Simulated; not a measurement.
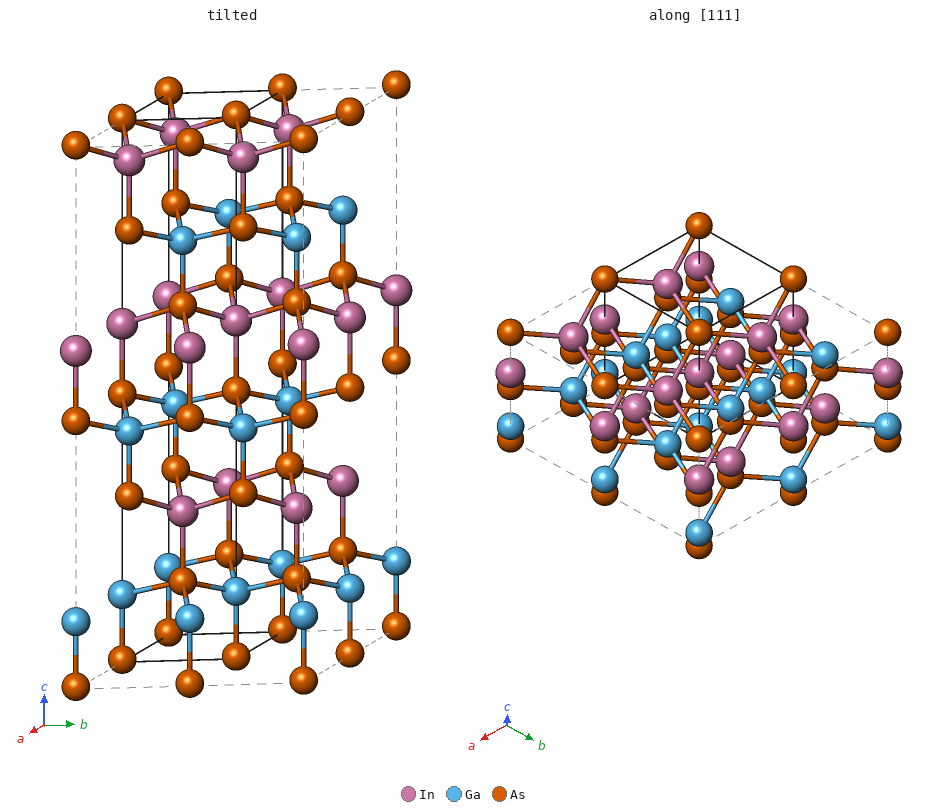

Shown here is a ball-and-stick view of the crystal, taken slightly off an axis and along [111]. The picture spans 2×2×1 cells, one conventional unit cell being drawn with solid lines. Cell: a = 4.229 Å, b = 4.229 Å, c = 20.702 Å, α = 90.00°, β = 90.00°, γ = 120.00°.

The structure is one of InGaAs2. The structure has R3m (No. 160) symmetry and a rhombohedral (trigonal R) lattice. One cell contains 3 In, 3 Ga, 6 As, 12 atoms in all. Each In atom has four As in a tetrahedral arrangement at about 2.6 to 2.7 Å around it. Ga sits among four As in a tetrahedral arrangement at about 2.5 to 2.6 Å. As takes two kinds of site: 3a with three In and one Ga in a tetrahedral arrangement (about 2.6 Å to In, 2.5 Å to Ga); 3a with three Ga and one In in a tetrahedral arrangement (about 2.6 Å to Ga, 2.7 Å to In). The bonds build a three-dimensional framework.

The structure was taken from a structure listed in the Materials Project. Earlier steps of the study, as a rule a relaxation of our own, may have changed the cell and positions, so they can lie some per cent off the listed ones. The program was used for an electronic-structure calculation on it.

Run time: a run of the r2SCAN single point behind this (4 atoms in its input) needed 18 s (wall time) on one thread of virtual AMD Turin (Zen 5), with a peak memory of 0.66 GiB. The command was `dft run input.yaml --threads 1 --pin off --max-ram 2560MiB --backend cpu --events-out ev --progress --plain --runs-dir out`. The host was shared, and the program was a development build.
